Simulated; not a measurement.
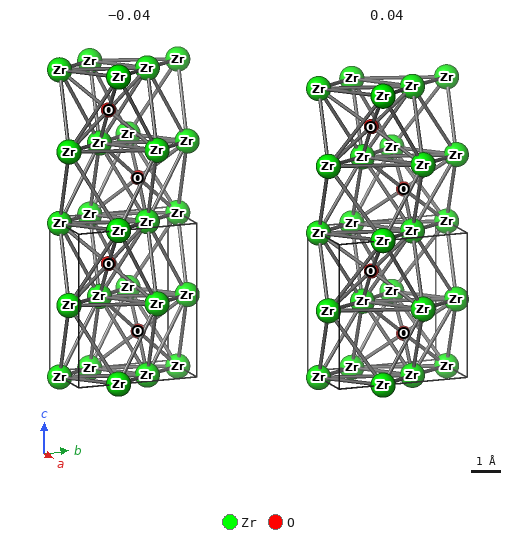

Solid Zr₃O (set up in P6_322), under biaxial strain in the a–b plane (c and atoms relaxed), with energies (extrapolated to zero smearing) counted from the relaxed crystal, which is the row at zero. The picture shows the first and the last member. The picture is a ball-and-stick view of the cell of the calculation, repeated 1 × 1 × 2 with one cell outlined, seen slightly off an axis.

Computed with an electronic-structure code: DFT r2SCAN, scalar-relativistic, plane waves, PAW. Set-up: plane-wave cutoff 500 eV; k-point mesh 6 × 6 × 8; occupations gaussian; smearing width 0.1 eV; no spin polarisation; force threshold 0.008 eV/Å.

| strain | energy (meV/atom) | a (Å) | c (Å) |
| --- | --- | --- | --- |
| −0.04 | 47.73 | 5.425 | 5.382 |
| −0.02 | 11.93 | 5.538 | 5.280 |
| 0.0 | 0.00 | 5.651 | 5.195 |
| 0.02 | ? | ? | ? |
| 0.04 | 44.83 | 5.877 | 5.064 |

### One row is withheld. What does the calculation give there?

A parabola through three neighbouring rows (−0.02, 0.0, 0.04) gives, with Lagrange weights, (−0.3333)(11.93) + (1.0000)(0.00) + (0.3333)(44.83) = 10.97 meV/atom. The calculation gives 11.42 meV/atom (a = 5.764 Å, c = 5.124 Å). The estimate is 0.45 meV/atom too low. From the first member to the last: Zr–Zr 3.170 → 3.495 Å, Zr–Zr 3.113 → 3.343 Å, Zr–Zr 3.218 → 3.131 Å.

The whole series:

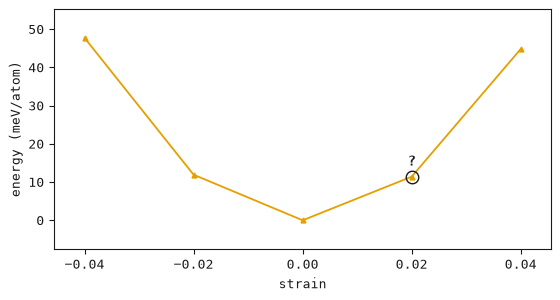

Whether another phase lies lower wasn't checked.

Wall-clock times with 8 atoms in the input, where recorded: r2SCAN single point, 52 s on 2 threads of AMD EPYC (Zen 3); r2SCAN cell relaxation (4 runs), 2.1 to 2.5 min each on 2 threads of Arm Neoverse V1. Launch command: `dft run input.yaml --threads 2 --pin off --max-ram 5120MiB --backend cpu --events-out ev --progress --plain --runs-dir out`. The times give a sense of scale, and aren't a controlled comparison. The hosts were shared with other jobs. The program was a development build.
